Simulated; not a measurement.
# Nudged elastic band of Al$_{4}$Ga$_{4}$HN$_{8}$ (charge +1) (part 3 of 3)

Continued. System: Al$_{4}$Ga$_{4}$HN$_{8}$ (defect cell, 17 atoms in the cell, total charge +1). Method: DFT PBE, scalar-relativistic, plane waves, PAW, no spin polarisation; cutoff 420 eV, 3×3×3 k-mesh, Gaussian smearing of 0.02 eV. The structure derives from a Materials Project entry. It belongs to a series of runs on one base structure; here: climbing-image band for the jump of H by 1.26 A.

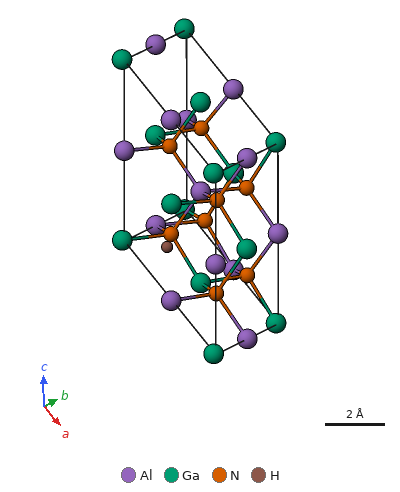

The input geometry (ball-and-stick view of the cell of the calculation, seen slightly off an axis). An atom can appear more than once, as a periodic image.

**Output, continued**
```
  k-point 2: bands = ["-7.2485", "-6.5405", "-6.2329", "-6.1516", "-5.9602", "-5.7870", "-5.7475", "-5.6754", "-5.1348", "-5.0406", "-4.9574", "-4.8917", "-4.7525", "-4.6339", "-4.6144", "-4.6060", "-4.5953", "-4.5860", "-4.5674", "-4.4299", "-4.3771", "-4.3585", "-3.9875", "-3.8266", "-3.6899", "-3.5447", "-3.4900", "-3.3416", "1.6417", "2.1663", "2.3047", "2.6605", "2.9324", "3.2256", "3.4888", "4.4124", "5.2082", "5.3095", "5.8288", "6.1203", "6.1682", "6.2338", "6.2737", "6.3841", "6.4594", "6.8340", "6.9178", "7.1062", "7.5410", "7.6277", "7.9028", "7.9803", "12.1795", "12.4646", "12.5895", "12.9159", "13.4115", "14.0743", "14.2876", "14.9242", "14.9941", "15.5740", "15.9184", "16.1475", "16.5543", "17.0408", "17.3422", "18.0921", "18.3441"]
  k-point 13: bands = ["-7.1800", "-6.5037", "-6.2549", "-6.1526", "-5.9590", "-5.7809", "-5.7653", "-5.7361", "-5.1301", "-5.0425", "-4.9438", "-4.8961", "-4.7146", "-4.6353", "-4.6133", "-4.5989", "-4.5915", "-4.5884", "-4.5807", "-4.4207", "-4.3679", "-4.2690", "-4.1308", "-3.9719", "-3.8731", "-3.7533", "-3.2954", "-3.1886", "1.7554", "2.4446", "2.6290", "2.8043", "3.1991", "3.6015", "3.7890", "4.3869", "4.9332", "5.1669", "5.2385", "5.7851", "5.8889", "6.0664", "6.1004", "6.2870", "6.3778", "6.4393", "7.0650", "7.1937", "7.3572", "7.5137", "7.6431", "7.7156", "12.4638", "12.7761", "13.0254", "13.3748", "14.3802", "14.5588", "14.6101", "15.3175", "15.3806", "16.0042", "16.1363", "16.2086", "16.2962", "16.4151", "17.1956", "17.6477", "17.9133"]
this run last wrote the band of iteration 6 to [file]
--- NEB band (5 images, 6 band iterations, 161 SCF iterations) ---
  forward barrier  = 0.877261 eV
  backward barrier = 0.877261 eV
  lagrangian_above_aufbau_ev (what the smearing adds, to first order; not taken off the barriers): saddle image -0.000000 eV, end points -0.000000 and -0.000000 eV
  climbing image's point = of an order that was not read
  energies are F+E_penalty+E_count in eV, relative to image 0
  image     s (Å)  Δ vs image 0  max|band force component| (eV/Å)
      0    0.0000      0.000000                                 —
      1    0.4316      0.186307                          3.736e-2
  *   2    0.8632      0.877261                          1.994e-2
      3    1.2949      0.186303                          3.726e-2
      4    1.7265     -0.000000                                 —
  climbing-image geometry (image 2):
  cell:  # Å, volume = 179.2033 Å³
    - [3.1682734759, 3.1682734759, -4.4631407588]
    - [-3.1682734759, 3.1682734759, 4.4631407588]
    - [3.1682734759, -3.1682734759, 4.4631407588]
  atoms:
    - { symbol: Al, position: [0.5091363463607427, 0.49653108935925794, 0.509246959653023] }
    - { symbol: Al, position: [0.5091364123279701, 0.012605227855408768, -0.00011061373834014843] }
    - { symbol: Al, position: [0.001174378530240855, 0.0005872146594023964, 0.5005871701284753] }
    - { symbol: Al, position: [0.023219119637640756, 0.5116097904283485, 0.011609584444965265] }
    - { symbol: Ga, position: [0.5093027229580286, 0.49645356786624967, -0.0028441387470004758] }
    - { symbol: Ga, position: [0.5093028172129618, 0.012849129568896979, 0.5121469761835762] }
    - { symbol: Ga, position: [-0.06392523467164021, -0.0319625645290096, -0.03196263634917994] }
    - { symbol: Ga, position: [0.016877017525742614, 0.5084385668336058, 0.5084385110902423] }
    - { symbol: N, position: [0.25557686633564636, 0.36806760102908376, 0.6210843553522712] }
    - { symbol: N, position: [0.2669075543761534, 0.9121698111890163, 0.12895458754057226] }
    - { symbol: N, position: [0.7348774664601787, 0.861794123888714, 0.6038396862808026] }
    - { symbol: N, position: [0.775142917060818, 0.3814984621933693, 0.12774461254834107] }
    - { symbol: N, position: [0.26690760573471073, 0.3547375200824985, 0.1379530033292169] }
    - { symbol: N, position: [0.2555768899475452, 0.8875093675214654, 0.6344925316881926] }
    - { symbol: N, position: [0.7348774597498293, 0.8730832463858639, 0.1310377402398058] }
    - { symbol: N, position: [0.7751429331564252, 0.3936444298252791, 0.6473983342660925] }
    - { symbol: H, position: [0.3344443015970062, 0.16722220284254966, 0.16722212318894367] }
```

**The last band as extended XYZ (Å, eV, eV/Å)**
```
17
Lattice="3.1683 3.1683 -4.4631 -3.1683 3.1683 4.4631 3.1683 -3.1683 4.4631" Properties=species:S:1:pos:R:3:forces:R:3 image=0 energy=-20392.75106
Al    1.5881    1.5624    2.2350   -0.0007  -0.0002   0.0022
Al    1.5882    1.6519   -2.3179   -0.0002  -0.0078   0.0153
Al    1.5882   -1.5864    2.2256   -0.0007   0.0012  -0.0003
Al   -1.5804    1.5906    2.2471    0.0006   0.0062   0.0042
Ga   -0.0127    3.1581   -0.0187    0.0010   0.0010  -0.0007
Ga    3.2990   -0.0345    0.0690    0.0001  -0.0038  -0.0012
Ga   -0.1234   -0.0347    0.0693    0.0007  -0.0036  -0.0016
Ga    0.0206   -0.0101    4.4445   -0.0013   0.0010  -0.0015
N     1.5881   -0.0143    3.2837    0.0001  -0.0008   0.0000
N    -1.5802    3.2884    3.3812    0.0000   0.0070  -0.0129
N     1.5880    3.1556    3.2764    0.0000   0.0009   0.0010
N     1.5881    3.1785   -1.1696   -0.0001  -0.0018   0.0003
N    -0.0083    1.5906    1.1793    0.0002   0.0016  -0.0001
N     0.0010    1.5591    5.6215    0.0009   0.0010  -0.0008
N     0.0071    4.7273    1.1584   -0.0012   0.0010  -0.0008
N     3.1843    1.5907    1.1792   -0.0001   0.0017   0.0004
H     1.5870    0.9447   -0.4386    0.0008  -0.0046  -0.0035
17
Lattice="3.1683 3.1683 -4.4631 -3.1683 3.1683 4.4631 3.1683 -3.1683 4.4631" Properties=species:S:1:pos:R:3:forces:R:3 image=1 energy=-20392.56475
Al    1.6214    1.5646    2.2107   -0.1182  -0.0003  -0.0019
Al    1.5894    1.6662   -2.2554    0.0127   0.0566  -0.0629
Al    1.5939   -1.5855    2.2257   -0.0073   0.0148   0.0094
Al   -1.5299    1.6268    2.2289   -0.0585  -0.0680  -0.0034
Ga    0.0214    3.1628   -0.0487   -0.0475  -0.0749   0.0865
Ga    3.2449    0.0171    0.0724    0.0796  -0.0082   0.0292
Ga   -0.2059   -0.1292    0.0603   -0.0601   0.1988   0.1937
Ga    0.0569    0.0358    4.4511   -0.0257  -0.0250  -0.0038
N     1.6140   -0.0031    3.2695   -0.0199  -0.0038   0.0184
N    -1.6107    3.3467    3.4526    0.0799   0.1093   0.0245
N     1.5389    3.1447    3.2614    0.0788   0.0377   0.0410
N     1.6367    3.2367   -1.1755   -0.0843  -0.0455   0.0698
N     0.0484    1.5579    1.1104   -0.3469   0.1218   0.3343
N     0.0160    1.5978    5.6400    0.0004  -0.0109  -0.0062
N    -0.0079    4.6857    1.1849    0.0222   0.0722  -0.0260
N     3.2353    1.6397    1.1846   -0.1102  -0.0082   0.0286
H     1.2903    0.9225   -0.2708    0.6052  -0.3663  -0.7309
17
Lattice="3.1683 3.1683 -4.4631 -3.1683 3.1683 4.4631 3.1683 -3.1683 4.4631" Properties=species:S:1:pos:R:3:forces:R:3 image=2 energy=-20391.87380
Al    1.6534    1.5728    2.2166   -0.0199  -0.0009   0.0046
Al    1.5728    1.6534   -2.2166   -0.0009  -0.0199  -0.0046
Al    1.5879   -1.5804    2.2316   -0.0026  -0.0026   0.0000
Al   -1.5106    1.6577    2.2316   -0.0013  -0.0013   0.0000
Ga    0.0317    3.1955   -0.0700   -0.0142  -0.0074   0.0133
Ga    3.1955    0.0317    0.0700   -0.0074  -0.0142  -0.0133
Ga   -0.2025   -0.2025    0.0000    0.0086   0.0086   0.0000
Ga    0.0535    0.0535    4.4631    0.0059   0.0059   0.0000
N     1.6114    0.0081    3.2740    0.0028   0.0007  -0.0013
N    -1.6358    3.3271    3.4554    0.0051   0.0026  -0.0003
N     1.5110    3.1456    3.2615    0.0057   0.0031   0.0005
N     1.6519    3.2598   -1.1867    0.0056   0.0104  -0.0026
N     0.1588    1.5325    1.0077    0.0026   0.0051   0.0003
N     0.0081    1.6114    5.6522    0.0007   0.0028   0.0013
N    -0.0227    4.6793    1.2017    0.0031   0.0057  -0.0005
N     3.2598    1.6519    1.1867    0.0104   0.0056   0.0026
H     1.0596    1.0596    0.0000   -0.0040  -0.0040   0.0000
17
Lattice="3.1683 3.1683 -4.4631 -3.1683 3.1683 4.4631 3.1683 -3.1683 4.4631" Properties=species:S:1:pos:R:3:forces:R:3 image=3 energy=-20392.56475
Al    1.6662    1.5894    2.2554    0.0566   0.0127   0.0629
Al    1.5646    1.6214   -2.2107   -0.0003  -0.1182   0.0019
Al    1.5828   -1.5744    2.2374    0.0148  -0.0073  -0.0094
Al   -1.5415    1.6384    2.2342   -0.0681  -0.0584   0.0034
Ga    0.0171    3.2449   -0.0724   -0.0082   0.0796  -0.0292
Ga    3.1628    0.0214    0.0487   -0.0749  -0.0475  -0.0864
Ga   -0.1292   -0.2059   -0.0603    0.1987  -0.0601  -0.1936
Ga    0.0358    0.0569    4.4752   -0.0250  -0.0257   0.0038
N     1.5978    0.0160    3.2863   -0.0109   0.0004   0.0062
N    -1.6104    3.2167    3.3527    0.1218  -0.3470  -0.3343
N     1.5175    3.1604    3.2783    0.0722   0.0222   0.0260
N     1.6397    3.2353   -1.1846   -0.0082  -0.1103  -0.0286
N     0.1785    1.5576    1.0105    0.1094   0.0798  -0.0246
N    -0.0031    1.6140    5.6568   -0.0038  -0.0199  -0.0184
N    -0.0236    4.7072    1.2018    0.0377   0.0788  -0.0410
N     3.2367    1.6367    1.1755   -0.0455  -0.0843  -0.0698
H     0.9225    1.2903    0.2708   -0.3663   0.6052   0.7310
17
Lattice="3.1683 3.1683 -4.4631 -3.1683 3.1683 4.4631 3.1683 -3.1683 4.4631" Properties=species:S:1:pos:R:3:forces:R:3 image=4 energy=-20392.75106
Al    1.6519    1.5882    2.3179   -0.0078  -0.0002  -0.0153
Al    1.5624    1.5881   -2.2350   -0.0002  -0.0007  -0.0022
Al    1.5819   -1.5800    2.2376    0.0012  -0.0007   0.0003
Al   -1.5777    1.5879    2.2161    0.0062   0.0006  -0.0042
Ga   -0.0345    3.2990   -0.0690   -0.0038   0.0001   0.0012
Ga    3.1581   -0.0127    0.0187    0.0010   0.0010   0.0007
Ga   -0.0347   -0.1234   -0.0693   -0.0036   0.0007   0.0016
Ga   -0.0101    0.0206    4.4818    0.0010  -0.0013   0.0015
N     1.5591    0.0010    3.3048    0.0010   0.0009   0.0008
N    -1.5777    3.1600    3.2838    0.0016   0.0002   0.0001
N     1.5590    3.1753    3.3047    0.0010  -0.0012   0.0008
N     1.5907    3.1843   -1.1792    0.0017  -0.0001  -0.0004
N     0.1201    1.5881    1.0819    0.0070   0.0000   0.0129
N    -0.0143    1.5881    5.6426   -0.0008   0.0001   0.0000
N    -0.0127    4.7563    1.1868    0.0009   0.0000  -0.0010
N     3.1785    1.5881    1.1696   -0.0018  -0.0001  -0.0003
H     0.9447    1.5870    0.4386   -0.0046   0.0008   0.0035
```

The run was set up as follows.

**Input**
```yaml
crystal:
  lattice:
    - [3.1682734759, 3.1682734759, -4.4631407588]
    - [-3.1682734759, 3.1682734759, 4.4631407588]
    - [3.1682734759, -3.1682734759, 4.4631407588]
  atoms:
    - { symbol: Al, position: [0.4971862306, 0.4969464866, 0.5009995495] }
    - { symbol: Al, position: [0.5113326755, 0.0010302736, -0.0090296017] }
    - { symbol: Al, position: [0.000287885, -0.0010302736, 0.4999718389] }
    - { symbol: Al, position: [0.0016132079, 0.5027590136, 0.0023273324] }
    - { symbol: Ga, position: [0.4963919503, 0.4963020987, -0.0040893316] }
    - { symbol: Ga, position: [0.5151958736, 0.0022888485, 0.5283586172] }
    - { symbol: Ga, position: [-0.0249510678, 0.0022848353, -0.0117160471] }
    - { symbol: Ga, position: [0.0016515411, 0.4963185009, 0.5011619557] }
    - { symbol: "N", position: [0.2483720203, 0.3656152569, 0.6184920172] }
    - { symbol: "N", position: [0.2695772397, 0.897747727, 0.1294156736] }
    - { symbol: "N", position: [0.7486116593, 0.8650428496, 0.6176597826] }
    - { symbol: "N", position: [0.7522371147, 0.3705851839, 0.1195949461] }
    - { symbol: "N", position: [0.249712115, 0.3831351943, 0.1308101923] }
    - { symbol: "N", position: [0.246215871, 0.8758233604, 0.6299293772] }
    - { symbol: "N", position: [0.7471445402, 0.8758075003, 0.130890703] }
    - { symbol: "N", position: [0.7535500414, 0.3831343659, 0.6346283579] }
    - { symbol: H, position: [0.3995486765, 0.0999552225, 0.2013139239] }
total_charge: 1
basis:
  ecutwfc: 420
  xc_grid: 2
kpoints:
  mp_grid: { grid: [3, 3, 3], shift: [0.0, 0.0, 0.0] }
hamiltonian:
  xc: pbe
scf:
  occupations: { method: gaussian, width: 0.02 }
output:
  forces: true
neb:
  images: 3
  f_tol: 0.05
  max_iterations: 70
  order_check: false
  final_atoms:
    - { symbol: Al, position: [0.5113326755, 0.5103024019, 0.5203622772] }
    - { symbol: Al, position: [0.4971862306, 0.000239744, -0.0038133189] }
    - { symbol: Al, position: [0.000287885, 0.0013181586, 0.5003160461] }
    - { symbol: Al, position: [0.0016132079, 0.4988541942, -0.0007141245] }
    - { symbol: Ga, position: [0.5151958736, 0.512907025, -0.0131627437] }
    - { symbol: Ga, position: [0.4963919503, 8.98516e-05, 0.5004812819] }
    - { symbol: Ga, position: [-0.0249510678, -0.0272359031, -0.0132350206] }
    - { symbol: Ga, position: [0.0016515411, 0.5053330402, 0.5004895854] }
    - { symbol: "N", position: [0.246215871, 0.3703925105, 0.6162864938] }
    - { symbol: "N", position: [0.249712115, 0.8665769207, 0.1189019227] }
    - { symbol: "N", position: [0.7471445402, 0.87133704, 0.6162538372] }
    - { symbol: "N", position: [0.7535500414, 0.3704156755, 0.1189216834] }
    - { symbol: "N", position: [0.2695772397, 0.3718295127, 0.1401615661] }
    - { symbol: "N", position: [0.2483720203, 0.8827567633, 0.6298800031] }
    - { symbol: "N", position: [0.7486116593, 0.8835688097, 0.1309518767] }
    - { symbol: "N", position: [0.7522371147, 0.3816519308, 0.6326421686] }
    - { symbol: H, position: [0.3995486765, 0.299593454, 0.1982347526] }
```

Run as:
```bash
dft run input.yaml --threads 4 --pin off --max-ram 10240MiB --backend cpu --events-out ev --progress --plain --runs-dir out
```

**Summary**

- outcome: converged
- highest image above the start: 0.877 eV
- highest image above the end: 0.877 eV
- electrons treated: 104
- hardware: 4 threads of AMD EPYC (Zen 4), 24 GiB of memory available, shared host
- wall time: 72 s (CPU time 3.8 min)
- peak memory: 1.1 GiB

The cell is charged and computed with a neutralising background, so its energy and pressure depend on the cell and aren't those of a real crystal. The order of the saddle point was not checked.
